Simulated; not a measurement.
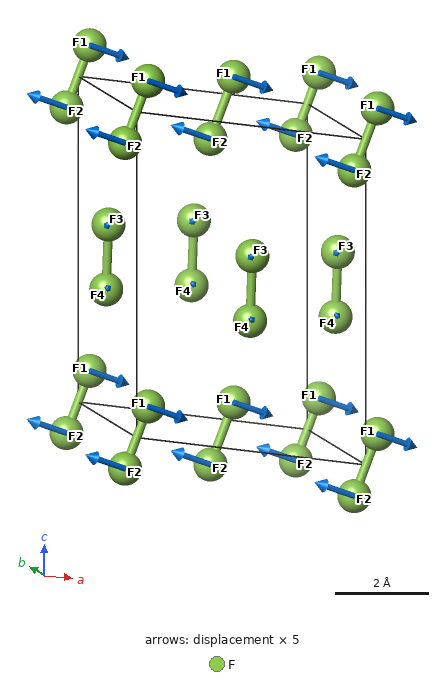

A relaxation of a crystal of F (set up in C2/m) (coarse preliminary run). The starting structure is drawn; blue arrows show the displacements (the part carried along by the change of the cell is left out), 5 times their true length.

The picture is a ball-and-stick view of the conventional cell (2 times the calculation's cell), seen slightly off an axis. Lengths and directions refer to the drawn axes.

All numbers below come from DFT r2SCAN, scalar-relativistic, plane waves, PAW.

The input:
```yaml
crystal:
  lattice:
    - [2.75, -1.64, 0.0]
    - [2.75, 1.64, 0.0]
    - [-1.53601, 0.0, 7.12002]
  atoms:
    - { symbol: F, position: [0.0504, 0.0504, 0.0996] }
    - { symbol: F, position: [0.9496, 0.9496, 0.9004] }
    - { symbol: F, position: [0.505, 0.505, 0.6] }
    - { symbol: F, position: [0.495, 0.495, 0.4] }
basis:
  ecutwfc: 500
kpoints:
  mp_grid: { grid: [8, 8, 4] }
hamiltonian:
  xc: r2scan
scf:
  occupations: { method: gaussian, width: 0.1 }
output:
  forces: true
  stress: true
  eigenvalues: true
relax:
  adjacent_minimum: "off"
  f_tol: 0.05
  max_steps: 80
  cell: { stress_tol: 0.5 }
```

Command:
```bash
dft run input.yaml --threads 1 --pin off --max-ram 2560MiB --backend cpu --events-out ev --progress --plain --runs-dir out
```

> What happened in the run?

The largest moves relative to the cell, 0.20 Å, are those of F1 and F2. F1 goes roughly along +a. The drawn cell changes as follows: a 5.500 → 5.449 Å (−0.9 %), b 3.280 → 3.134 Å (−4.5 %), c 7.284 → 7.197 Å (−1.2 %), β 102.2° → 108.1°; the volume changes by −9.0 %. Some distances before and after: F3–F4 1.446 → 1.400 Å, F1–F2 1.440 → 1.400 Å. The space group stays C2/m (No. 12). After 6 accepted moves (7 points after the start) the energy has fallen by 83.8 meV per cell of the calculation. The largest force component goes from 1.5 to 0.048 eV/Å. The pressure goes from −3.85 to −0.07 GPa. The SCF was repeated once at an unchanged geometry on a basis and grid sized afresh for the cell, which shifted the energy by 9.2 meV per cell of the calculation at most. The run took 3.1 min on 1 thread of Intel(R) Xeon(R) Processor @ 2.50GHz (Skylake/Cascade Lake), with other jobs on the host, peak memory 0.54 GiB.
